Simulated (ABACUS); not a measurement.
## A series of single points on ZrN

System: ZrN (Fm-3m, 2 atoms in the cell).
Method: Kohn-Sham DFT of a periodic cell, PBE, PseudoDojo NC SR 0.4.1 PBE standard, no spin polarisation (ABACUS 3.10.1).

The 7 runs differ only in the geometry, by an even scaling of the cell at fixed fractional positions. The structure derives from an entry of the Crystallography Open Database.

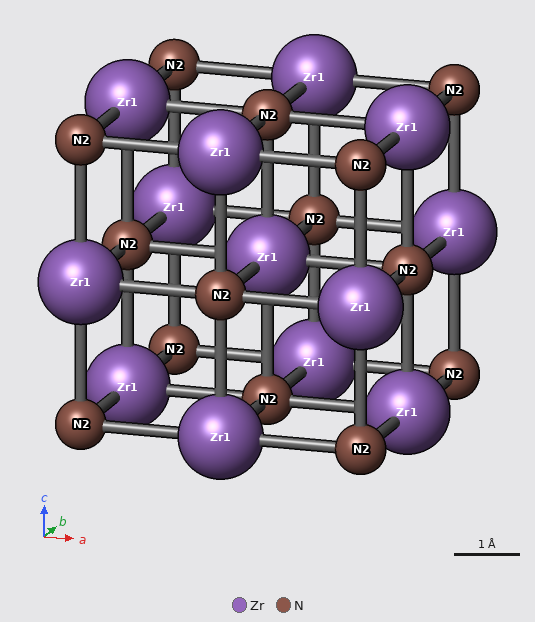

Figure 1. The structure of run 4 (ball-and-stick view of the cell 4 times as large as that of the calculation, set on its symmetry axes, seen slightly off an axis; atoms are numbered from 1 in the order of the input).

**Input of run 4**
```
INPUT_PARAMETERS
suffix              ZrN
calculation         scf
basis_type          lcao
pseudo_dir          ./
orbital_dir         ./
symmetry            1
dft_functional      pbe
ecutwfc             100
pseudo_rcut         10
nspin               1
nbands              13
ks_solver           genelpa
smearing_method     fd
smearing_sigma      0.00367493
scf_thr             1e-07
scf_nmax            100
mixing_type         broyden
mixing_beta         0.7
cal_force           1
cal_stress          1
out_mul             1
```

**File STRU of run 4**
```
ATOMIC_SPECIES
Zr 91.2240 Zr.upf
N 14.0070 N.upf

NUMERICAL_ORBITAL
Zr_confined-atom_8au_3s2p2d1f.orb
N_confined-atom_6au_2s2p1d.orb

LATTICE_CONSTANT
1.8897261246

LATTICE_VECTORS
0.0000000000 2.3000000000 2.3000000000
2.3000000000 0.0000000000 2.3000000000
2.3000000000 2.3000000000 0.0000000000

ATOMIC_POSITIONS
Direct

Zr
0.0
1
0.5000000000 0.5000000000 0.5000000000 1 1 1

N
0.0
1
0.0000000000 0.0000000000 0.0000000000 1 1 1
```

**File KPT of run 4**
```
K_POINTS
0
Gamma
10 10 10 0 0 0
```

Command:
```bash
OMP_NUM_THREADS=1 mpirun -np 4 abacus > log
```

Run 3 differs from it as follows:
```diff
-0.0000000000 2.3000000000 2.3000000000
-2.3000000000 0.0000000000 2.3000000000
-2.3000000000 2.3000000000 0.0000000000
+0.0000000000 2.2845632933 2.2845632933
+2.2845632933 0.0000000000 2.2845632933
+2.2845632933 2.2845632933 0.0000000000
```

**Results, with one run withheld**

| run | volume per atom (Å³) | free energy per atom, from the lowest run given (meV) | pressure (GPa) |
| --- | --- | --- | --- |
| 1 | 11.437 | 36.03 | 17.04 |
| 2 | 11.680 | 15.10 | 10.63 |
| 3 | 11.924 | ? | ? |
| 4 | 12.167 | 0.00 | −0.29 |
| 5 | 12.410 | 4.00 | −4.91 |
| 6 | 12.654 | 14.68 | −9.07 |
| 7 | 12.897 | 31.34 | −12.81 |

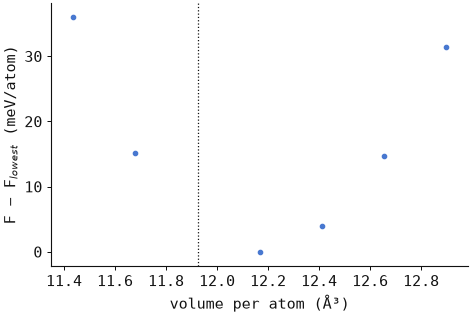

Figure 2. Free energy per atom of the runs given; the dotted line marks run 3.

Fit the runs given and predict run 3.

A cubic polynomial in V^(−2/3) (the Birch–Murnaghan form), fitted to the 6 runs given, misses them by at most 0.02 meV per atom. With x = V^(−2/3) − 0.18881 Å⁻², it reads F = 0.057066 − 438.09 x + 5.8458e+05 x² + 6.8577e+05 x³ (meV per atom). At run 3 it gives 3.39 meV per atom, and the run itself gives 3.40. The slope of the fit gives a pressure −dF/dV of 4.86 GPa there, and the run prints 4.88 GPa. The fit has its minimum at 12.153 Å³ per atom, where V d²F/dV² gives 246 GPa: the bulk modulus at this level, since symmetry fixes the shape and the positions.

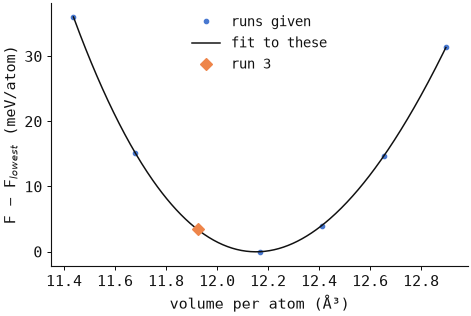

Figure 3. The fit and the withheld run.

**Some lines of the output (run 3)**
```
[...]
 E_Fermi        1.3321004177         18.1241559883
 E_Fermi        1.3285660663         18.0760686710
 E_Fermi        1.3241016869         18.0153276728
 E_Fermi        1.3250937421         18.0288252765
 E_Fermi        1.3257078486         18.0371806245
 E_Fermi        1.3257557035         18.0378317230
 E_Fermi        1.3257613149         18.0379080704
 E_Fermi        1.3257611637         18.0379060140
 E_KS(sigma->0) -122.2386593693      -1663.1422833039
 E_Fermi        1.3257612151         18.0379067132
 final etot is -1663.1453441 eV
 EFERMI = 18.037906713 eV
 TOTAL-PRESSURE: 48.802891 KBAR
 !FINAL_ETOT_IS -1663.1453441057772125 eV
```

Notes: Points of doubt noted for this run: home made orbitals. The cell holds an odd number of electrons but the run has no spin polarisation.

Wall time of the runs with 2 atoms in the input: PBE single point, 7.2 s; PBE equation of state (6 runs), 6.8 to 7.7 s each. They ran on 4 MPI ranks of AMD EPYC 7B13 (Zen 3). The times give a sense of scale, and aren't a controlled comparison. The hosts were shared with other jobs, which can slow a run.
